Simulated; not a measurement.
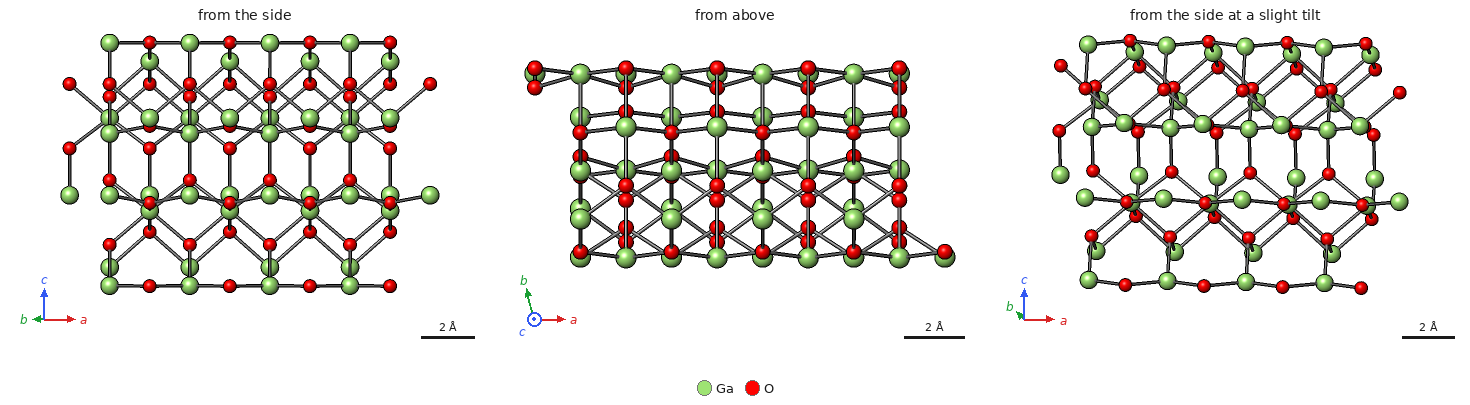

A ball-and-stick picture of a periodic slab, seen from the side, from above and from the side at a slight tilt. The surface normal points up in side views; the vacuum is left out. 4×1 cells are drawn in the plane, with atoms at the edges repeated.

The cell holds 8 Ga, 10 O. The slab was cut from bulk Ga2O3 (C2/m).

### Which atoms form the outer planes?

The top face ends in Ga and O, the bottom face in Ga and O. The two faces are alike.

### What height do the atoms span?

About 9 Å from the lowest to the highest atom.

### Along which plane was the crystal cut?

(0 0 1).

It goes back to a measured structure from the Crystallography Open Database, from which, or from its relaxed cell, a slab was cut. The atoms were relaxed in a fixed cell with the program, DFT PBEsol, scalar-relativistic, plane waves, PAW.

The PBEsol relaxation behind this (18 atoms in its input) needed 24 min of wall time on 2 threads of Arm Neoverse V2, with a peak memory of 1.4 GiB. The host was shared with other jobs. The program was a development build.
